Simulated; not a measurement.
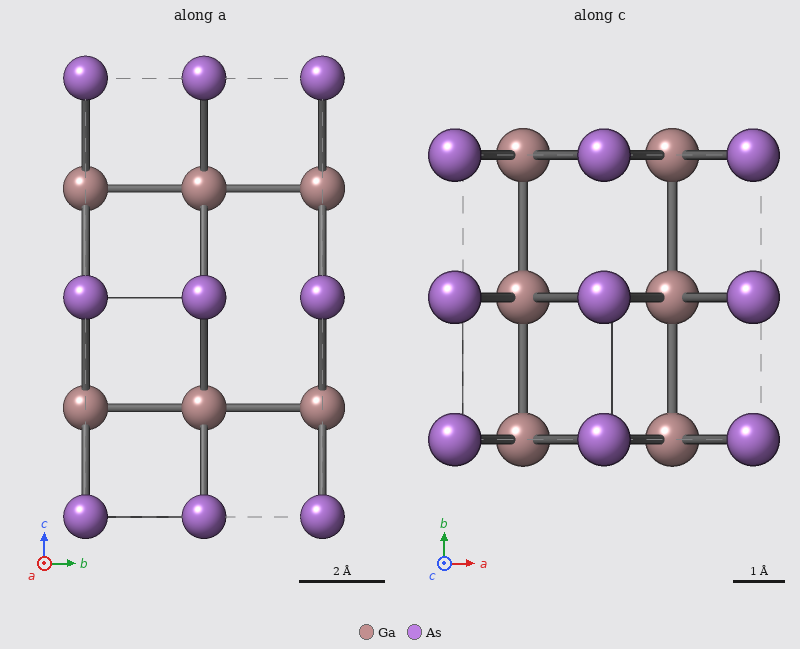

Crystal structure, ball-and-stick style, seen along the a axis and along the c axis. Shown are 2×2×2 repeats of the conventional unit cell, one of them outlined in solid lines.

GaAs, space group Pm (No. 6), a = 2.94 Å, b = 2.81 Å, c = 5.20 Å, α = 90.00°, β = 91.13°, γ = 90.00°.

Setup: DFT PBEsol, scalar-relativistic, plane waves, PAW; wavefunction cutoff 420 eV, k-points about 0.15 Å⁻¹ apart, Gaussian smearing of 0.1 eV, no spin polarisation.

### What does the calculation say: metal or gapped?

No gap: in this calculation bands cross the Fermi level.

### Give the pressure and its sign.

The computed pressure is -7.6 GPa (stretched: it would shrink). The stress isn't hydrostatic: its largest component is 9.2 GPa in size.

Its origin is a structure listed in the Materials Project. The cell was then strained or its atoms displaced on purpose. A calculation with the program used it as input.

At this level of theory the cell isn't at rest (stretched, at -8 GPa), so its distances can differ from those at equilibrium, the more so the softer the solid.

The PBEsol single point behind this (2 atoms in its input) took 78 s of wall time on one thread (processor not recorded). Launch command: `dft run input.yaml --threads 1 --pin off --max-ram 1331MiB --backend cpu --events-out ev --progress --plain --runs-dir out`. The program was a development build.
